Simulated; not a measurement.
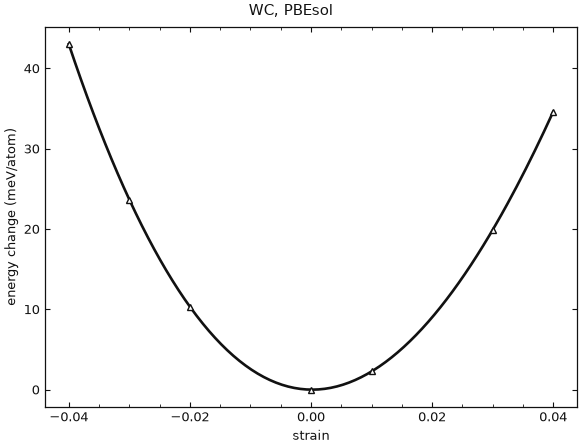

The figure shows the energy change against strain for WC, space group P-6m2 (No. 187).

Structure:
```yaml
crystal:
  lattice:
    - [2.89841, 0.00000, 0.00000]
    - [-1.44921, 2.51010, 0.00000]
    - [0.00000, 0.00000, 2.82761]
  atoms:
    - { symbol: W, position: [0.00000, 0.00000, 0.00000] }
    - { symbol: C, position: [0.66667, 0.33333, 0.50000] }
```

How it was computed, with an electronic-structure code: homogeneous strain of a crystal along one Voigt pattern with engineering shear, fractional coordinates fixed, by plane-wave density functional theory with PAW datasets, free energies less that of the undisturbed cell, pressure positive in compression; scalar-relativistic. Level: PBEsol, no spin polarisation.

- wave cutoff: 420 eV
- k mesh: 24×24×22
- occupations: Gaussian
- smearing width: 0.15 eV
- k shift: (0, 0, 0) (mesh steps)
- start: relaxed
- strain pattern: (1, 0, 0, 0, 0, 0) (xx yy zz yz xz xy with engineering shear)

From this curve and the settings, what does the calculation give for the tensile stress summed over the strain pattern and pressure at the same points?

The tensile stress summed over the strain pattern rises from −35.1 GPa at strain −0.04 to 25.7 GPa at 0.04, and changes sign near 0.00. The pressure falls from 17.8 GPa at strain −0.04 to −13.6 GPa at 0.04, and changes sign near 0.00.

```
strain  tensile stress summed over the strain pattern (GPa)  pressure (GPa)
 -0.04                                                -35.1            17.8
 -0.03                                                -25.3            12.9
 -0.02                                                -16.3             8.4
  0.00                                                 -0.1             0.0
  0.01                                                  7.1            -3.7
  0.03                                                 20.0           -10.5
  0.04                                                 25.7           -13.6
```

Cost: 7 of the runs behind this (PBEsol single point; inputs of 2 atoms) took 22 to 55 s of wall time each (median 37 s), on one thread of Arm Neoverse V2. Launch command: `dft run input.yaml --threads 1 --pin off --max-ram 2560MiB --backend cpu --events-out ev --progress --plain --runs-dir out`. The hosts were shared, so the times are rough. The program was a development build.
